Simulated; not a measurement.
# Single-point calculation of TlCl

TlCl (2 atoms in the cell), computed with DFT, PBE, plane waves, PAW, no spin polarisation.

The structure derives from an entry of the Crystallography Open Database. The run did not end well. The geometry comes from this level: r2scan-rvv10. Figures and captions count atoms from 1; the log counts them from 0 in places.

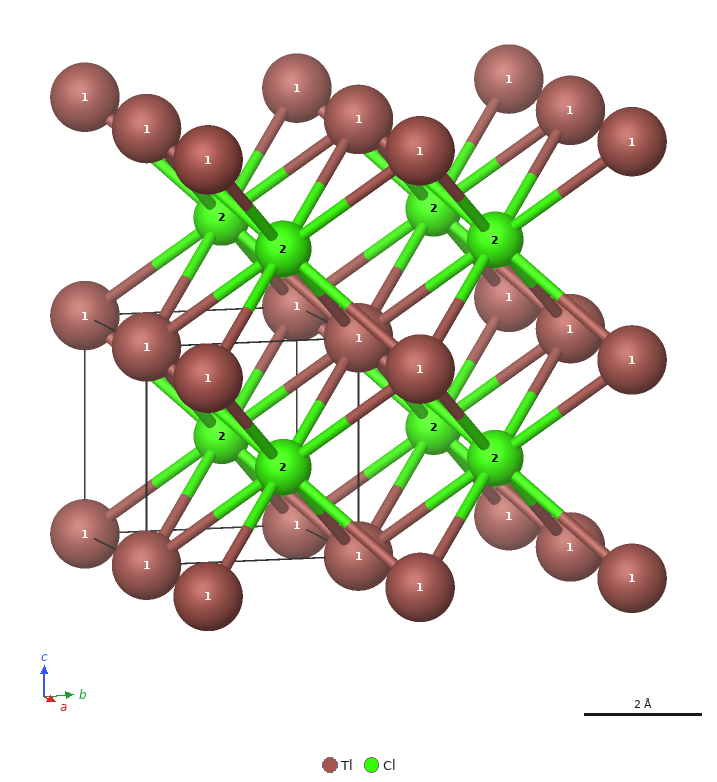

*The input geometry (ball-and-stick view of the cell of the calculation, repeated 2 × 2 × 2, seen slightly off an axis; atoms are numbered from 1 in the order of the input).*

## Input
```yaml
crystal:
  lattice:
    - [3.7936346963, 0.0, 0.0]
    - [0.0, 3.7936346963, 0.0]
    - [0.0, 0.0, 3.7936346963]
  atoms:
    - { symbol: Tl, position: [0.0, 0.0, 0.0] }
    - { symbol: Cl, position: [0.5, 0.5, 0.5] }
kpoints:
  mp_grid: { grid: [4, 4, 4] }
hamiltonian:
  xc: pbe
scf:
  occupations: { method: fixed }
  n_extra_bands: 4
  max_iter: 3
output:
  forces: true
  stress: true
  eigenvalues: true
```

Run on 4 threads of Arm Neoverse N1, 60 GiB of memory available, shared host.

Command:
```bash
dft run input.yaml --threads 4 --pin off --max-ram 3686MiB --backend cpu --events-out ev --progress --plain --runs-dir out
```

## Output
```
scf.n_extra_bands = 4 over 10 filled bands (N_el = 20.0): the run solves 14 bands
Engine: dft, aarch64-unknown-linux-gnu
Pseudopotentials: kind: paw
Pseudopotential: Tl, paw, valence charge 13, recommended cutoff 420 eV (normal), Tl.paw
Pseudopotential: Cl, paw, valence charge 7, recommended cutoff 420 eV (normal), Cl.paw
Functional definition: PBE
  parameter kappa = 0.804
  parameter beta = 0.06672455060314922
  exchange = pbe_x(kappa = kappa, mu = beta*pi^2/3)
  correlation = pbe_c(beta = beta)
Crystal: 2 atoms, lattice volume = 54.597 Å³
Basis set: ecut = 420 eV, 1045 PW (Γ), exchange–correlation on 54×54×54 points (8 copies of the dense FFT grid, shifted against one another)
Bands: 14, of which v1, the nominal top of the filled ones, is band 10 counted from 1 (9 counted from 0)
Symmetry: 48 space group operations
Space group: Pm-3m (ITA 221), of the structure as read, at distance tolerance 3.8e-5 Å
k-points: 10 of 64
Non-local potential: Tl, projectors of the file, l = 0: 2, l = 1: 2, l = 2: 2, l = 3: 1
Non-local potential: Cl, projectors of the file, l = 0: 2, l = 1: 2, l = 2: 2
PAW form: soft (Blöchl's): semilocal exchange-correlation on the pseudo side does not see the compensation charge
PAW one-centre angular grid: Tl, 590 points (default); XC on 64 Gauss nodes
PAW one-centre angular grid: Cl, 110 points (default); XC on 64 Gauss nodes
Initial density: superposition of atomic densities (neutral atoms: chi_scale 0, normalization atom), corrected by the library's trained network
Initial wavefunctions: pseudopotential atomic-orbital guess
Functional: x = pbe(κ = 0.804, μ = 0.2195149727645171), c = pbe(β = 0.06672455060314922)
SCF iter   1: F=—  HF=-12525.570982 eV  |F-HF|=—  |Δ(HF+E_count)|=         —  Δρ=4.84e-4  dr2=1.70e-4  ethr=1.77e-3  ⟨swp⟩=5.6  Hψ=1557  notcnv=0
preconditioner: auto → none  [insulator: Δε(μ)=1.982 eV  Ē_g=13.568 eV  n_scr=6 (ndim 8)  ℏωp=22.5 eV  f_vac=0.000  ε∞_Penn≈3.7]
SCF iter   2: F=—  HF=-12525.570978 eV  |F-HF|=—  |Δ(HF+E_count)|=   3.04e-6  Δρ=2.06e-4  dr2=1.71e-5  ethr=8.51e-7  ⟨swp⟩=2.8  Hψ=670  notcnv=0
SCF iter   3: F=—  HF=-12525.570986 eV  |F-HF|=—  |Δ(HF+E_count)|=   7.65e-6  Δρ=1.01e-4  dr2=1.58e-6  ethr=8.53e-8  ⟨swp⟩=3.0  Hψ=576  notcnv=0
Error: did not converge after 3 iterations: dr2 = 1.58e-6 (threshold 1.00e-7), under the density mixer `msr1`, which `scf.mixing.algorithm: auto` chose by the deck's other keys (type `scf.mixing.algorithm: msr1` to keep it); at k-index 2, counted from 0 in this SCF's own list of k-points, the highest band that the last eigensolve's fill by count filled, 5.671739 eV, and the lowest that it left empty, 7.659434 eV, lay 1.988e0 eV apart, the closest at any k-point: where those lie closer than the levels still move from one iteration to the next, and no symmetry of the run holds them equal, such a fill need not settle, and opposed starting moments at zero total moment, or else a narrow smearing, may settle it (`scf.occupations.method`, Limitations, in the input reference); raise `scf.max_iter`, which need not help a stalled SCF, or adjust the mixing (`scf.mixing`) or, under a smearing, its width (`scf.occupations.width`, in either direction: another width is another result); this SCF holds its density and magnetisation to the symmetry operations that it keeps, and cannot end on a state that breaks one of them: if the state sought breaks one, re-run with `crystal.symmetry.detect: false`, without `crystal.symmetry.time_reversal: true`, on a non-collinear deck whose state breaks time reversal, with `crystal.symmetry.time_reversal: false` beside it (there exact exchange or a DFT+U term alone can polarise the run; a magnetic state wants starting moments), where the deck allows it (that run may end on another state, and need not converge either); this run sums exchange and correlation on more points than the dense box has (`basis.xc_grid`), where a deck that converges on the dense box may not converge: try another level (where the key is left out runs that use forces, runs that use the stress, dielectric runs by a finite field, finite-displacement phonons, runs of phonons.displacement_patterns under a GGA or a meta-GGA, phonons by method: dfpt, dielectric runs by the response, runs on support functions, runs on PAW files under a meta-GGA or a hybrid on one, runs at kind: all_electron or under a hybrid on a GGA, runs under a text's formulas of a gradient, and runs on PAW files that evaluate rPW86 or Becke's exchange or LYP's correlation can take a finer level, which can go by the root key accuracy; a number is taken as typed), or, where it is served, `1`, the dense box, on which forces and the stress change with where the atoms sit on the grid; a lower level also moves a field's Born charges, by the response (dielectric, § Limitations, in the input reference) or by a finite field; under a meta-GGA, try another mixer (`scf.mixing.algorithm: anderson` or `broyden`); mind that the stability of the state on which such a run converges can go unchecked at the default of `scf.lower_state_search`; see `basis.xc_grid`, Limitations — the other mixer that `auto` picks from is left to try (`scf.mixing.algorithm: broyden`); it can need more iterations, either can converge an SCF that the other leaves open, and the two can end on different states; the input reference at `scf.mixing.algorithm` says more, and from which start to try it
```

## Outcome

```json
{"quantity": "outcome", "value": "not converged"}
{"quantity": "space group (tolerance 0.01 Å)", "value": "Pm-3m (221)"}
{"quantity": "peak memory", "value": "0.25 GiB"}
```

## What went wrong

Some settings of this run were drawn to be unusual or wrong. The run did not converge: “did not converge after 3 iterations: dr2 = 1.58e-6 (threshold 1.00e-7), under the density mixer `msr1`, which `scf.mixing.algorithm: auto` chose by the deck's other keys (type `scf.mixing.algorithm: msr1` to keep it) …” Its last values are not results.

The run behind this (2 atoms in its input, 3 SCF iterations) lasted 0.42 s of wall time on 4 threads of Arm Neoverse N1. The machine was shared, so the time is rough. The program was a development build.
